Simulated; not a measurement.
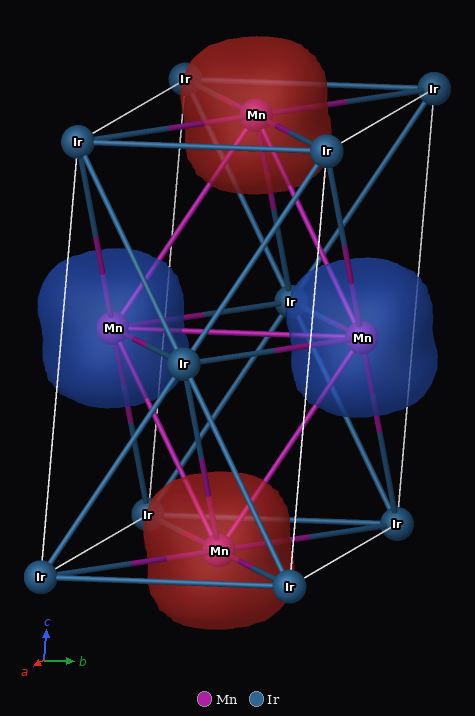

The picture shows: MnIr. Isosurfaces of the spin density at +0.2 (red) and −0.2 e/Å³ (blue), seen slightly off an axis. Sticks mark near contacts.

Space group R-3m; a cell that goes back to a database of computed crystals (as listed there, or changed since), not necessarily the ambient phase; computed pressure about 8 GPa in this cell; the program warned that a starting moment wasn't kept; spin-polarised.

Level of theory: DFT PBEsol, scalar-relativistic, plane waves, PAW.

In a PAW calculation such maps are meaningful between the atoms, not at the nuclei.

```
Mn Ir
1.0
     1.31254    0.75779    4.19811
    -1.31254    2.27338    0.00000
    -3.93761   -2.27338    0.00000
Mn Ir
2 2
Cartesian
  0.0000 1.5156 2.0991
  -1.3125 -0.7578 2.0991
  0.0000 0.0000 0.0000
  -2.6251 0.0000 0.0000
```

**Where is the spin, and how is it ordered?**

The largest spin moments sit on Mn: +2.2 μB and −2.2 μB in one cell of 4 atoms: antiferromagnetic in this solution, which needn't be the ground state, with some nearest magnetic neighbours parallel and some opposed. The cell of the calculation (4 atoms) carries 0.0 μB of net spin moment.

Cost: the PBEsol single point behind this (4 atoms in its input) needed 5.3 min of wall time on 2 threads of Arm Neoverse V1, with a peak memory of 2.8 GiB. Command: `dft run input.yaml --threads 2 --pin off --max-ram 5120MiB --backend cpu --events-out ev --progress --plain --runs-dir out`. The host was shared with other jobs. The program was a development build.
